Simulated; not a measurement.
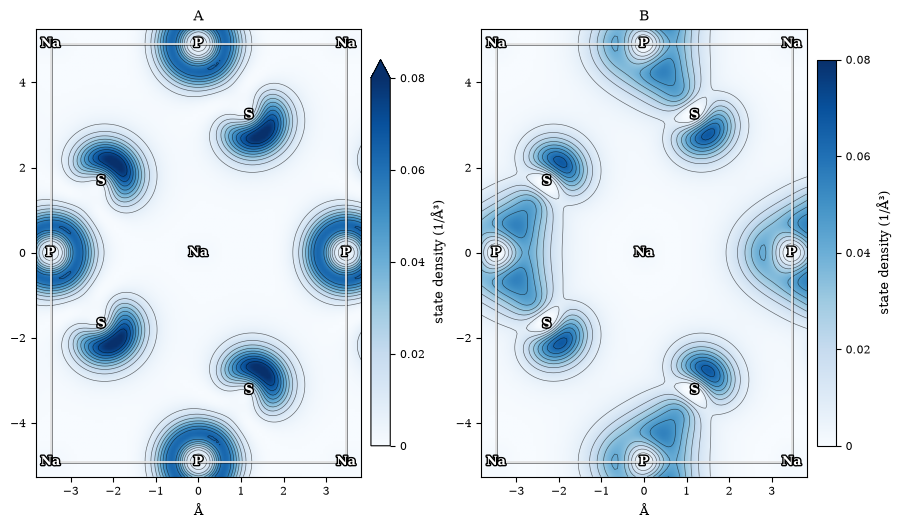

Na3PS4: densities of the states in two energy windows, on the (101) plane of the conventional cell.

Space group I-43m; not relaxed (largest force 0.3 eV/Å). The cell comes from a database of computed structures, not from a measurement.

All numbers below come from DFT PBE, scalar-relativistic, plane waves, PAW.

Core electrons are frozen (PAW), so the fields are smoothed inside the atomic spheres.

```xyz
16
Lattice="6.9467 0.0000 0.0000 0.0000 6.9467 0.0000 0.0000 0.0000 6.9467" Properties=species:S:1:pos:R:3 pbc="T T T"
Na    3.4733    0.0000    0.0000
Na    0.0000    3.4733    3.4733
Na    0.0000    0.0000    3.4733
Na    3.4733    3.4733    0.0000
Na    0.0000    3.4733    0.0000
Na    3.4733    0.0000    3.4733
P     0.0000    0.0000    0.0000
P     3.4733    3.4733    3.4733
S     5.7599    1.1868    1.1868
S     2.2866    4.6601    4.6601
S     2.2866    2.2866    2.2866
S     5.7599    5.7599    5.7599
S     1.1868    1.1868    5.7599
S     4.6601    4.6601    2.2866
S     1.1868    5.7599    1.1868
S     4.6601    2.2866    4.6601
```

**The windows, about the valence-band maximum, are −8.0 to −7.3 eV and −5.1 to −4.1 eV. Which panel shows which?**

Panel A: −8.0 to −7.3 eV, a separate group of bands, mainly S 3s (45 %), S 3p (30 %) and P 3s (20 %).
Panel B: −5.1 to −4.1 eV, a separate group of bands, mainly S 3p (60 %), P 3p (30 %) and S 3s (10 %).
The characters are Löwdin shares on a minimal set of atomic orbitals.

The run took 8.5 s on 2 threads of Arm Neoverse N1, on a shared host, peak memory 0.41 GiB.
